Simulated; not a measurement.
The compound is AgAsSe₂ (space group R-3m, No. 166), taken as the end point of a relaxation with DFT PBE, scalar-relativistic, plane waves, PAW.

```yaml
crystal:
  lattice:
    - [3.92205, 0.00000, 0.00000]
    - [-1.96102, 3.39659, 0.00000]
    - [0.00000, 0.00000, 19.65144]
  atoms:
    - { symbol: Ag, position: [0.66667, 0.33333, 0.83333] }
    - { symbol: As, position: [0.00000, 0.00000, 0.00000] }
    - { symbol: Se, position: [0.33333, 0.66667, 0.92095] }
    - { symbol: Se, position: [0.00000, 0.00000, 0.74572] }
    - { symbol: Ag, position: [0.33333, 0.66667, 0.16667] }
    - { symbol: As, position: [0.66667, 0.33333, 0.33333] }
    - { symbol: Se, position: [0.00000, 0.00000, 0.25428] }
    - { symbol: Se, position: [0.66667, 0.33333, 0.07905] }
    - { symbol: Ag, position: [0.00000, 0.00000, 0.50000] }
    - { symbol: As, position: [0.33333, 0.66667, 0.66667] }
    - { symbol: Se, position: [0.66667, 0.33333, 0.58761] }
    - { symbol: Se, position: [0.33333, 0.66667, 0.41239] }
```

Describe the stacking along c, with columns A (0, 0), B (1/3, 2/3), C (2/3, 1/3) of the hexagonal mesh.

As(A) – Se(C) – Ag(B) – Se(A) – As(C) – Se(B) – Ag(A) – Se(C) – As(B) – Se(A) – Ag(C) – Se(B) (twelve layers in 19.65 Å).

Se layers alone: CABCAB, the cubic close-packed type.

Ag: three octahedral sites; As: three octahedral sites (per hexagonal cell).

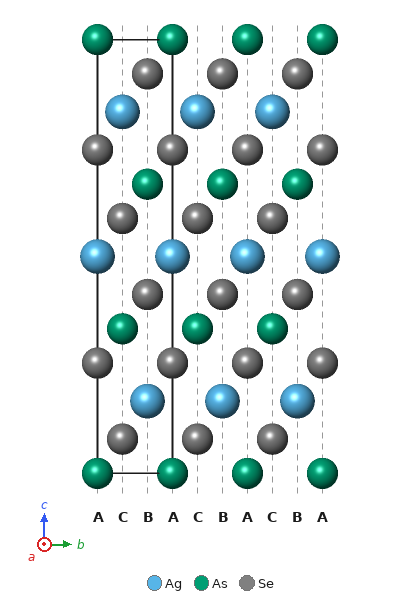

The picture looks along a close-packed row of the hexagonal mesh; c points upwards. The dashed lines mark the three columns A (0, 0), B (1/3, 2/3) and C (2/3, 1/3). The sequence starts with the first layer at or above the cell's origin.

Cost: a run of the PBE cell relaxation behind this (4 atoms in its input) took 95 s of wall time on one thread of Intel Xeon 6975P-C (Granite Rapids). Launch command: `dft run input.yaml --threads 1 --pin off --max-ram 2560MiB --backend cpu --events-out ev --progress --plain --runs-dir out`. The host was shared, so the time is rough. The program was a development build.
